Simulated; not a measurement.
**From SiC to HfC**

System: SiC (P6₃mc, 4 atoms in the cell).
Method of the first run: DFT r2SCAN, scalar-relativistic, plane waves, PAW, no spin polarisation.
System of the second run: HfC (P6₃mc, 4 atoms in the cell).

On the first run: The structure derives from a Materials Project entry. On the second run: The structure was made by swapping elements on the sites of another compound; it need not be a known phase. It belongs to a series of runs on one base structure; here: Si -> Hf on all its sites. Text and figures count atoms from 1; the logs count them from 0 in places.

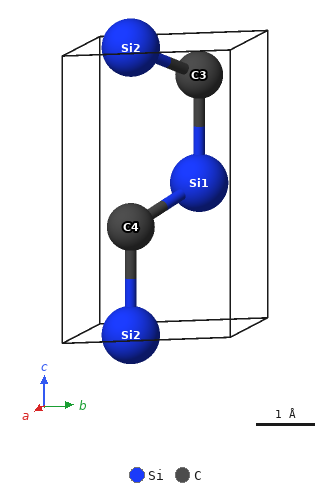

**Figure 1.** The structure as given in the input (ball-and-stick view of the cell of the calculation, seen slightly off an axis; atoms are numbered from 1 in the order of the input). Near neighbours in the crystal (not all of them lie inside the picture): Si has 4 C at 1.88 to 1.90 Å; C has 4 Si at 1.88 to 1.90 Å.

## Input, the first run
```yaml
crystal:
  lattice:
    - [3.0735139282, 0.0, 0.0]
    - [-1.5367569641, 2.6617411407, 0.0]
    - [0.0, 0.0, 5.04524771]
  atoms:
    - { symbol: Si, position: [0.33333333, 0.66666667, 0.4996024] }
    - { symbol: Si, position: [0.66666667, 0.33333333, 0.9996024] }
    - { symbol: C, position: [0.33333333, 0.66666667, 0.8753976] }
    - { symbol: C, position: [0.66666667, 0.33333333, 0.3753976] }
basis:
  ecutwfc: 500
kpoints:
  mp_grid: { grid: [6, 6, 4] }
hamiltonian:
  xc: r2scan
scf:
  occupations: { method: gaussian, width: 0.1 }
output:
  forces: true
  stress: true
  eigenvalues: true
```

Command:
```bash
dft run input.yaml --threads 1 --pin off --max-ram 2560MiB --backend cpu --events-out ev --progress --plain --runs-dir out
```

Hardware: 1 thread of Oxide Virtual Turin-like (Zen 5), 32 GiB of memory available, shared host.

## Output, shortened to warnings, some set-up lines, iterations and results (the first run)
```
Basis set: ecut = 500 eV, 1099 PW (Γ), exchange–correlation on 96×96×160 points (64 copies of the dense FFT grid, shifted against one another)
Symmetry: 12 space group operations
k-points: 21 of 144 (time reversal used)
Initial density: superposition of atomic densities (neutral atoms: chi_scale 0, normalization atom), corrected by the library's trained network
[...]
SCF iter   1: F=—  HF=-1782.551815 eV  |F-HF|=—  |Δ(HF+E_count)|=         —  Δρ=5.94e-3  dr2=9.63e-3  dr2_τ=3.94e-1  ethr=1.77e-3  ⟨swp⟩=5.2  Hψ=1666  notcnv=0
SCF iter   2: F=—  HF=-1782.642294 eV  |F-HF|=—  |Δ(HF+E_count)|=   9.05e-2  Δρ=4.05e-3  dr2=3.61e-3  dr2_τ=6.85e-5  ethr=6.02e-5  ⟨swp⟩=2.0  Hψ=672  notcnv=0
SCF iter   3: F=—  HF=-1782.642211 eV  |F-HF|=—  |Δ(HF+E_count)|=   8.27e-5  Δρ=1.06e-3  dr2=3.81e-4  dr2_τ=1.07e-5  ethr=2.26e-5  ⟨swp⟩=2.5  Hψ=400  notcnv=0
SCF iter   4: F=—  HF=-1782.642270 eV  |F-HF|=—  |Δ(HF+E_count)|=   5.89e-5  Δρ=1.24e-4  dr2=4.46e-6  dr2_τ=1.17e-6  ethr=2.38e-6  ⟨swp⟩=2.1  Hψ=405  notcnv=0
SCF iter   5: F=—  HF=-1782.642277 eV  |F-HF|=—  |Δ(HF+E_count)|=   7.10e-6  Δρ=5.53e-5  dr2=9.87e-7  dr2_τ=4.03e-8  ethr=2.79e-8  ⟨swp⟩=2.0  Hψ=417  notcnv=0
SCF iter   6: F=—  HF=-1782.642277 eV  |F-HF|=—  |Δ(HF+E_count)|=   1.75e-7  Δρ=2.11e-5  dr2=1.42e-7  dr2_τ=1.21e-9  ethr=6.17e-9  ⟨swp⟩=2.0  Hψ=418  notcnv=0
SCF iter   7: F=-1782.642277 eV  HF=-1782.642277 eV  |F-HF|=7.31e-10  |Δ(HF+E_count)|=   1.76e-8  Δρ=5.10e-6  dr2=8.58e-9  dr2_τ=6.98e-11  ethr=6.25e-10  ⟨swp⟩=4.1  Hψ=841  …
SCF 1 converged in 7 iterations: F = -1782.642277 eV  dr2 = 8.58e-9
SCF converged after 7 iterations
Free energy (F): -1782.642277 eV
Harris-Foulkes:  -1782.642277 eV  (|F-HF|=7.31e-10)
Internal energy: -1782.642277 eV  (E = F + TS)
E sigma→0 (E₀):  -1782.642277 eV
Fermi energy:    10.873937 eV
--- Per-component energies (eV) ---
  E_band       = 51.501504
  E_kinetic    = 272.482329
  E_local      = -208.819448  (includes V_loc(G=0)·N_el)
  E_nonlocal   = 100.710623
  E_hartree    = 65.878496
  E_xc         = -202.853530
  E_vxc        = -237.472588  (∫ρ·V_xc dr)
  E_paw        = -1240.592696  (= ΣΔE_a)
  E_vpaw       = -18.301734  (= ΣTr[D̂ρ^β])
  E_aug_tail   = 0.000016  (compensation charges beyond the density's cutoff)
  E_vtau       = 11.144428  (kinetic-family band-sum trace: ∫τ·v_τ [+ j·A + Jᵃ·Aᵃ] dr)
  E_ewald      = -569.245654
  E_core_change = -0.202413  (= ΣΔE_core)
  E_smearing   = -0.000000  (= −TS)
  E_closure    = -0.000000  (closes the sum)
  Σ components = -1782.642277   (vs F -1782.642277, Δ=0.00e0)
--- Forces (eV/Å), atoms counted from 1 ---
  atom   1  Si     0.00000000    -0.00000000    -0.00701419
  atom   2  Si     0.00000000     0.00000000    -0.00701419
  atom   3  C      0.00000000    -0.00000000     0.00701091
  atom   4  C     -0.00000000     0.00000000     0.00701091
  max |Σ_I F_I| component: 6.58e-6 eV/Å
--- Stress (GPa, compression-positive) ---
        0.457904       0.000000       0.000000
        0.000000       0.457904      -0.000000
        0.000000      -0.000000       0.300380
  P = ⅓ Tr σ = 0.4054 GPa (4.054 kbar)
```

For the second run the input was changed thus:
```diff
-    - [3.0735139282, 0.0, 0.0]
-    - [-1.5367569641, 2.6617411407, 0.0]
-    - [0.0, 0.0, 5.04524771]
+    - [3.7234168979, 0.0, 0.0]
+    - [-1.861708449, 3.2245736225, 0.0]
+    - [0.0, 0.0, 6.1122794607]
-    - { symbol: Si, position: [0.33333333, 0.66666667, 0.4996024] }
-    - { symbol: Si, position: [0.66666667, 0.33333333, 0.9996024] }
-    - { symbol: C, position: [0.33333333, 0.66666667, 0.8753976] }
-    - { symbol: C, position: [0.66666667, 0.33333333, 0.3753976] }
+    - { symbol: Hf, position: [0.3333333333, 0.6666666667, 0.4996013827] }
+    - { symbol: Hf, position: [0.6666666667, 0.3333333333, 0.9996013827] }
+    - { symbol: C, position: [0.3333333333, 0.6666666667, 0.8753986173] }
+    - { symbol: C, position: [0.6666666667, 0.3333333333, 0.3753986173] }
```

What does this change do to the results?

The total energies belong to different systems, so their difference says nothing on which is more stable or more accurate. The gap on the mesh goes from 2.65 to 1.33 eV. The pressure goes from 0.41 to −19.43 GPa. The largest force goes from 0.007 to 0.327 eV/Å. The volume per atom goes from 10.32 to 18.35 Å³. The SCF takes 8 iterations against 7. The plane waves at Γ go from 1099 to 1823. On the same kind of shared host the second run took about 3.3 times as long.

## Output, shortened to warnings, some set-up lines, iterations and results (the second run)
```
Basis set: ecut = 500 eV, 1823 PW (Γ), exchange–correlation on 120×120×180 points (64 copies of the dense FFT grid, shifted against one another)
Symmetry: 12 space group operations
k-points: 21 of 144 (time reversal used)
Initial density: superposition of atomic densities (neutral atoms: chi_scale 0, normalization atom), corrected by the library's trained network
[...]
SCF iter   1: F=—  HF=-31971.047222 eV  |F-HF|=—  |Δ(HF+E_count)|=         —  Δρ=1.10e-2  dr2=1.18e-1  dr2_τ=2.75e-1  ethr=1.77e-3  ⟨swp⟩=4.2  Hψ=2331  notcnv=0
SCF iter   2: F=—  HF=-31971.029094 eV  |F-HF|=—  |Δ(HF+E_count)|=   1.81e-2  Δρ=4.90e-3  dr2=1.51e-2  dr2_τ=3.24e-3  ethr=1.96e-4  ⟨swp⟩=2.0  Hψ=1468  notcnv=0  defer=23
SCF iter   3: F=—  HF=-31971.031657 eV  |F-HF|=—  |Δ(HF+E_count)|=   2.56e-3  Δρ=3.10e-3  dr2=4.98e-3  dr2_τ=3.48e-4  ethr=2.52e-5  ⟨swp⟩=2.0  Hψ=1187  notcnv=0  defer=8
SCF iter   4: F=—  HF=-31971.032627 eV  |F-HF|=—  |Δ(HF+E_count)|=   9.70e-4  Δρ=9.12e-4  dr2=7.45e-4  dr2_τ=1.19e-4  ethr=8.29e-6  ⟨swp⟩=2.7  Hψ=1413  notcnv=0  defer=8
SCF iter   5: F=—  HF=-31971.032640 eV  |F-HF|=—  |Δ(HF+E_count)|=   1.25e-5  Δρ=2.25e-4  dr2=2.99e-5  dr2_τ=1.94e-6  ethr=1.24e-6  ⟨swp⟩=2.0  Hψ=1187  notcnv=0  defer=8
SCF iter   6: F=—  HF=-31971.032672 eV  |F-HF|=—  |Δ(HF+E_count)|=   3.20e-5  Δρ=4.87e-5  dr2=2.24e-6  dr2_τ=9.04e-8  ethr=4.98e-8  ⟨swp⟩=2.0  Hψ=893  notcnv=0  defer=8
SCF iter   7: F=—  HF=-31971.032672 eV  |F-HF|=—  |Δ(HF+E_count)|=   2.33e-7  Δρ=1.14e-5  dr2=1.26e-7  dr2_τ=9.39e-9  ethr=3.73e-9  ⟨swp⟩=2.0  Hψ=893  notcnv=0  defer=8
SCF iter   8: F=-31971.032672 eV  HF=-31971.032672 eV  |F-HF|=3.42e-10  |Δ(HF+E_count)|=   3.39e-9  Δρ=1.73e-6  dr2=1.53e-9  dr2_τ=4.05e-10  ethr=1.67e-10  ⟨swp⟩=6.0  Hψ=2869 …
SCF 1 converged in 8 iterations: F = -31971.032672 eV  dr2 = 1.53e-9
SCF converged after 8 iterations
Free energy (F): -31971.032672 eV
Harris-Foulkes:  -31971.032672 eV  (|F-HF|=3.42e-10)
Internal energy: -31971.032672 eV  (E = F + TS)
E sigma→0 (E₀):  -31971.032672 eV
Fermi energy:    12.828892 eV
--- Per-component energies (eV) ---
  E_band       = -271.562202
  E_kinetic    = 1004.974609
  E_local      = -12329.318612  (includes V_loc(G=0)·N_el)
  E_nonlocal   = -2445.586598
  E_hartree    = 5667.429057
  E_xc         = -655.758990
  E_vxc        = -708.340822  (∫ρ·V_xc dr)
  E_paw        = -14101.684114  (= ΣΔE_a)
  E_vpaw       = 2836.813675  (= ΣTr[D̂ρ^β])
  E_aug_tail   = 0.000005  (compensation charges beyond the density's cutoff)
  E_vtau       = 35.038389  (kinetic-family band-sum trace: ∫τ·v_τ [+ j·A + Jᵃ·Aᵃ] dr)
  E_ewald      = -9111.681524
  E_core_change = 0.593496  (= ΣΔE_core)
  E_smearing   = -0.000000  (= −TS)
  E_closure    = 0.000000  (closes the sum)
  Σ components = -31971.032672   (vs F -31971.032672, Δ=0.00e0)
--- Forces (eV/Å), atoms counted from 1 ---
  atom   1  Hf     0.00000000     0.00000000    -0.32685993
  atom   2  Hf    -0.00000000    -0.00000000    -0.32685993
  atom   3  C      0.00000000     0.00000000     0.32684062
  atom   4  C     -0.00000000    -0.00000000     0.32684062
  max |Σ_I F_I| component: 3.86e-5 eV/Å
--- Stress (GPa, compression-positive) ---
      -17.050082      -0.000000      -0.000000
       -0.000000     -17.050082       0.000000
       -0.000000       0.000000     -24.182834
  P = ⅓ Tr σ = -19.4277 GPa (-194.277 kbar)
```

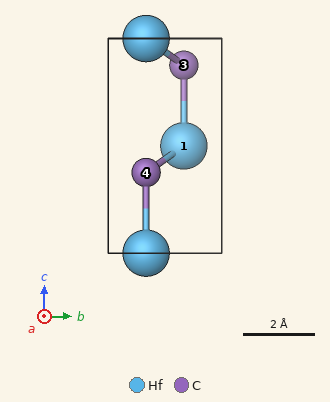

**Figure 2.** The input structure of the second run (ball-and-stick view of the cell of the calculation, along the a axis; atoms are numbered from 1 in the order of the input).

## The two runs side by side

| quantity | the first run | the second run |
| --- | --- | --- |
| outcome | converged | converged |
| free energy per atom (eV) | −445.6606 | −7992.7582 |
| gap on the mesh (eV) | 2.65 | 1.33 |
| pressure (GPa) | 0.41 | −19.43 |
| volume per atom (Å³) | 10.32 | 18.35 |
| largest force (eV/Å) | 0.007 | 0.327 |
| SCF iterations | 7 | 8 |
| irreducible k-points | 21 | 21 |
| plane waves at Γ | 1099 | 1823 |
| wall time (shared host) | 3.8 s | 12 s |

For the second run: Spin–orbit coupling is left out, which matters for Hf. The cell is under a tension of 19.4 GPa at this level, so it is not at its volume of zero pressure.
